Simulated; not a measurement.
**CoSi: 6 runs along one coordinate**

System: CoSi (R3, 8 atoms in the cell).
Method: DFT PBEsol, scalar-relativistic, plane waves, PAW, no spin polarisation.

The 6 runs differ only in the geometry, by a shift of atoms along one path in a fixed cell. The shift s is measured from run 4: Co1 moves along the Cartesian direction (0.58, 0.58, 0.58), and Co2, Co3, Co4, Si5, Si6, Si7 and Si8 with it in fixed proportion. The structure derives from an entry of the Crystallography Open Database.

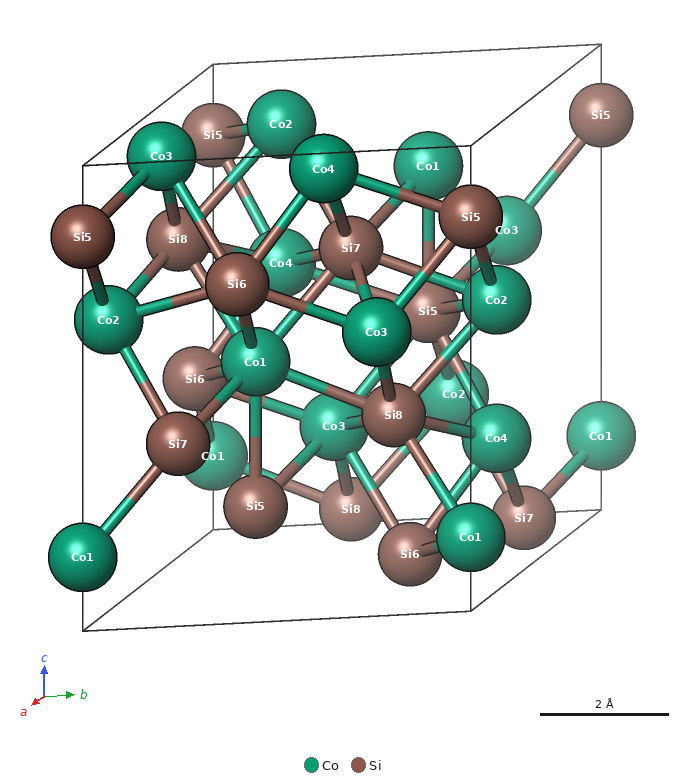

Figure 1. The structure of run 4 (ball-and-stick view of the cell 3 times as large as that of the calculation, set on its symmetry axes, seen slightly off an axis; atoms are numbered from 1 in the order of the input). An atom can appear more than once, as a periodic image.

### Input of run 4
```yaml
crystal:
  lattice:
    - [4.3858255181, 0.0, 0.0]
    - [0.0, 4.3858255181, 0.0]
    - [0.0, 0.0, 4.3858255181]
  atoms:
    - { symbol: Co, position: [0.1588086809, 0.1588086809, 0.1588086809] }
    - { symbol: Co, position: [0.3592163078, 0.8501867644, 0.6331730969] }
    - { symbol: Co, position: [0.6331730969, 0.3592163078, 0.8501867644] }
    - { symbol: Co, position: [0.8501867644, 0.6331730969, 0.3592163078] }
    - { symbol: Si, position: [0.8476812395, 0.8476812395, 0.8476812395] }
    - { symbol: Si, position: [0.6592428449, 0.1526464796, 0.337523485] }
    - { symbol: Si, position: [0.337523485, 0.6592428449, 0.1526464796] }
    - { symbol: Si, position: [0.1526464796, 0.337523485, 0.6592428449] }
basis:
  ecutwfc: 420
kpoints:
  mp_grid: { grid: [10, 10, 10] }
hamiltonian:
  xc: pbesol
scf:
  occupations: { method: gaussian, width: 0.15 }
output:
  forces: true
  stress: true
  eigenvalues: true
```

Command:
```bash
dft run input.yaml --threads 2 --pin off --max-ram 5120MiB --backend cpu --events-out ev --progress --plain --runs-dir out
```

Lattice vectors (Å) and fractional positions of run 4:
```
   4.385826    0.000000    0.000000
   0.000000    4.385826    0.000000
   0.000000    0.000000    4.385826
Co  0.158809  0.158809  0.158809
Co  0.359216  0.850187  0.633173
Co  0.633173  0.359216  0.850187
Co  0.850187  0.633173  0.359216
Si  0.847681  0.847681  0.847681
Si  0.659243  0.152646  0.337523
Si  0.337523  0.659243  0.152646
Si  0.152646  0.337523  0.659243
```

Run 2 differs from it as follows:
```diff
-    - { symbol: Co, position: [0.1588086809, 0.1588086809, 0.1588086809] }
-    - { symbol: Co, position: [0.3592163078, 0.8501867644, 0.6331730969] }
-    - { symbol: Co, position: [0.6331730969, 0.3592163078, 0.8501867644] }
-    - { symbol: Co, position: [0.8501867644, 0.6331730969, 0.3592163078] }
-    - { symbol: Si, position: [0.8476812395, 0.8476812395, 0.8476812395] }
-    - { symbol: Si, position: [0.6592428449, 0.1526464796, 0.337523485] }
-    - { symbol: Si, position: [0.337523485, 0.6592428449, 0.1526464796] }
-    - { symbol: Si, position: [0.1526464796, 0.337523485, 0.6592428449] }
+    - { symbol: Co, position: [0.1258986696, 0.1258986696, 0.1258986696] }
+    - { symbol: Co, position: [0.3470638472, 0.8606081625, 0.6643520457] }
+    - { symbol: Co, position: [0.6643520457, 0.3470638472, 0.8606081625] }
+    - { symbol: Co, position: [0.8606081625, 0.6643520457, 0.3470638472] }
+    - { symbol: Si, position: [0.8368002657, 0.8368002657, 0.8368002657] }
+    - { symbol: Si, position: [0.6528136077, 0.1627081555, 0.3520368976] }
+    - { symbol: Si, position: [0.3520368976, 0.6528136077, 0.1627081555] }
+    - { symbol: Si, position: [0.1627081555, 0.3520368976, 0.6528136077] }
```

### Results, with one run withheld

```csv
run,shift s of Co1 (Å),"free energy per atom, from the lowest run given (meV)",pressure (GPa),force along the path (eV/Å)
1,−0.3000,83.16,3.39,7.217
2,−0.2500,?,?,?
3,−0.0500,0.00,0.19,−1.627
4,0.0000,15.04,0.79,−3.173
5,0.0500,39.50,1.77,−4.640
6,0.1000,72.89,3.12,−6.033
```

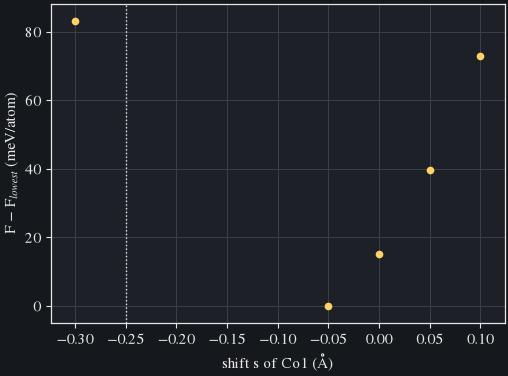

Figure 2. Free energy per atom of the runs given; the dotted line marks run 2.

Fit the runs given and predict run 2.

A cubic polynomial in the coordinate, fitted to the 5 runs given, misses them by under 0.01 meV per atom. With x = s + 0.0400, it reads F = 2.231 + 242.8 x + 1961.9 x² − 650.61 x³ (meV per atom). At run 2 it gives 43.79 meV per atom, and the run itself gives 43.95. The slope of the fit gives a force −dF/ds of 5.338 eV/Å along the path (summed over the atoms that move), and the printed forces give 5.336 eV/Å. The fit has its minimum at s = −0.1001 Å.

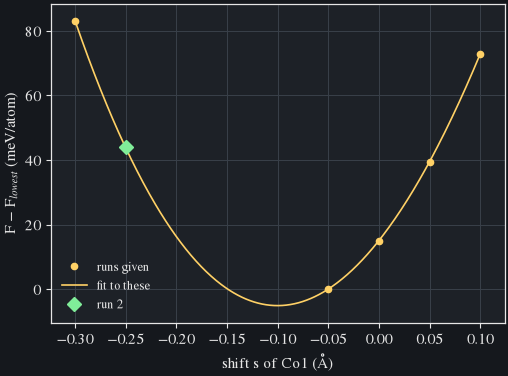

Figure 3. The fit and the withheld run.

### Output, shortened to warnings, some set-up lines, iterations and results (run 2)
```
Basis set: ecut = 420 eV, 1647 PW (Γ), exchange–correlation on 60×60×60 points (8 copies of the dense FFT grid, shifted against one another)
Symmetry: 3 space group operations
k-points: 172 of 1000 (time reversal used)
Initial density: superposition of atomic densities (neutral atoms: chi_scale 0, normalization atom), corrected by the library's trained network
[...]
SCF iter   1: F=—  HF=-22863.408786 eV  |F-HF|=—  |Δ(HF+E_count)|=         —  Δρ=1.58e-2  dr2=9.65e-2  ethr=1.77e-3  ⟨swp⟩=6.9  Hψ=34366  notcnv=0  defer=6
SCF iter   2: F=—  HF=-22863.390300 eV  |F-HF|=—  |Δ(HF+E_count)|=   1.85e-2  Δρ=5.04e-3  dr2=1.00e-2  ethr=1.15e-4  ⟨swp⟩=2.9  Hψ=15217  notcnv=0  defer=17
SCF iter   3: F=—  HF=-22863.388781 eV  |F-HF|=—  |Δ(HF+E_count)|=   1.52e-3  Δρ=9.27e-4  dr2=4.44e-4  ethr=1.19e-5  ⟨swp⟩=2.4  Hψ=12934  notcnv=0  defer=17
SCF iter   4: F=—  HF=-22863.388720 eV  |F-HF|=—  |Δ(HF+E_count)|=   6.06e-5  Δρ=2.18e-4  dr2=4.32e-5  ethr=5.28e-7  ⟨swp⟩=2.0  Hψ=11210  notcnv=0  defer=17
SCF iter   5: F=—  HF=-22863.388673 eV  |F-HF|=—  |Δ(HF+E_count)|=   4.73e-5  Δρ=1.96e-4  dr2=2.48e-5  ethr=5.14e-8  ⟨swp⟩=2.0  Hψ=15055  notcnv=0  defer=17
SCF iter   6: F=—  HF=-22863.388670 eV  |F-HF|=—  |Δ(HF+E_count)|=   2.98e-6  Δρ=5.08e-5  dr2=2.34e-6  ethr=2.95e-8  ⟨swp⟩=1.1  Hψ=8587  notcnv=0  defer=17
SCF iter   7: F=—  HF=-22863.388670 eV  |F-HF|=—  |Δ(HF+E_count)|=   8.52e-8  Δρ=3.08e-5  dr2=5.16e-7  ethr=2.79e-9  ⟨swp⟩=2.0  Hψ=11665  notcnv=0  defer=17
SCF iter   8: F=-22863.388670 eV  HF=-22863.388670 eV  |F-HF|=1.53e-8  |Δ(HF+E_count)|=   4.45e-8  Δρ=6.37e-6  dr2=1.81e-8  ethr=1.19e-10  ⟨swp⟩=7.8  Hψ=39058  notcnv=0
SCF 1 converged in 8 iterations: F = -22863.388670 eV  dr2 = 1.81e-8
SCF converged after 8 iterations
Free energy (F): -22863.388670 eV
Harris-Foulkes:  -22863.388670 eV  (|F-HF|=1.53e-8)
Internal energy: -22863.372043 eV  (E = F + TS)
E sigma→0 (E₀):  -22863.380357 eV
Entropy (-TS):   -0.016627 eV (-2.078 meV/atom)
Fermi energy:    17.225882 eV
--- Per-component energies (eV) ---
  E_band       = -905.517697
  E_kinetic    = 2020.045698
  E_local      = -14110.752234  (includes V_loc(G=0)·N_el)
  E_nonlocal   = 1930.637713
  E_hartree    = 6129.300085
  E_xc         = -866.386578
  E_vxc        = -1027.582797  (∫ρ·V_xc dr)
  E_paw        = -7935.421727  (= ΣΔE_a)
  E_vpaw       = -1976.462152  (= ΣTr[D̂ρ^β])
  E_aug_tail   = 0.000240  (compensation charges beyond the density's cutoff)
  E_ewald      = -10031.675160
  E_core_change = 0.879920  (= ΣΔE_core)
  E_smearing   = -0.016627  (= −TS)
  E_closure    = -0.000000  (closes the sum)
  Σ components = -22863.388670   (vs F -22863.388670, Δ=0.00e0)
--- Forces (eV/Å), atoms counted from 1 ---
  atom   1  Co     1.34065065     1.34065065     1.34065065
  atom   2  Co     0.51798376    -0.43351836    -1.24726102
  atom   3  Co    -1.24726102     0.51798376    -0.43351836
  atom   4  Co    -0.43351836    -1.24726102     0.51798376
  atom   5  Si     0.08307179     0.08307179     0.08307179
  atom   6  Si     0.18101527    -0.20693967    -0.23499277
  atom   7  Si    -0.23499277     0.18101527    -0.20693967
  atom   8  Si    -0.20693967    -0.23499277     0.18101527
  max |Σ_I F_I| component: 9.65e-6 eV/Å
--- Stress (GPa, compression-positive) ---
        1.884775      -0.551688      -0.551687
       -0.551687       1.884775      -0.551688
       -0.551688      -0.551687       1.884775
  P = ⅓ Tr σ = 1.8848 GPa (18.848 kbar)
```

Notes: The run has no spin polarisation, so a magnetic state may lie lower.

Timing: 6 timed runs behind this (PBEsol single point; inputs of 8 atoms) needed 35 to 40 s of wall time each (median 36 s), on 2 threads of Arm Neoverse V2. The hosts were shared, so the times are rough. The program was a development build.
